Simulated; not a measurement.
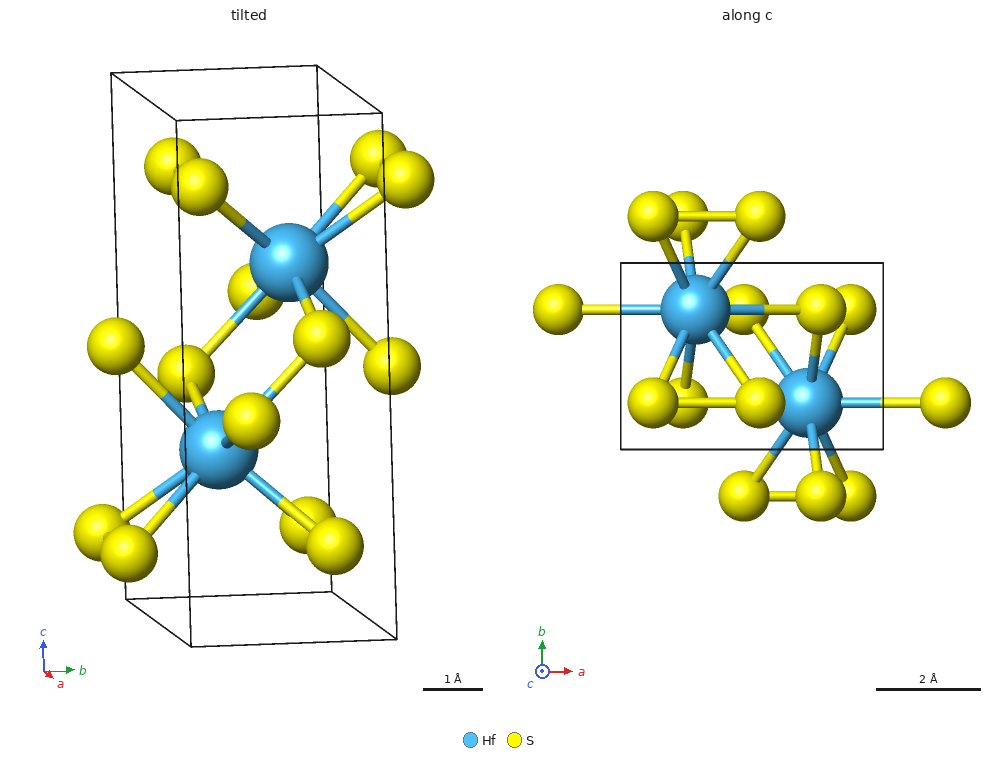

We look at a ball-and-stick model of the crystal slightly off an axis and along the c axis. Lines trace the edges of the conventional unit cell. A few atoms beyond the faces are included.

Describe the crystal.

- The material is HfS3.
- The space group is P2_1/m (No. 11); the lattice is primitive monoclinic.
- Content of the cell: 2 Hf, 6 S (Z = 2).
- Each Hf has eight S at about 2.6 to 2.7 Å. S takes three kinds of site: 2e with two Hf and one S in a trigonal pyramidal arrangement (about 2.6 Å to Hf, 2.1 Å to S); 2e with four Hf at about 2.6 to 2.7 Å; 2e with two Hf and one S in a trigonal pyramidal arrangement (about 2.6 Å to Hf, 2.1 Å to S). Some metal-metal contacts may not be counted.
- The contacts within bonding distance build HfS3 layers parallel to (001).

The model was built from a structure listed in the Materials Project. Earlier steps of the study may have refined or changed the cell and positions. It went into a calculation with the program.
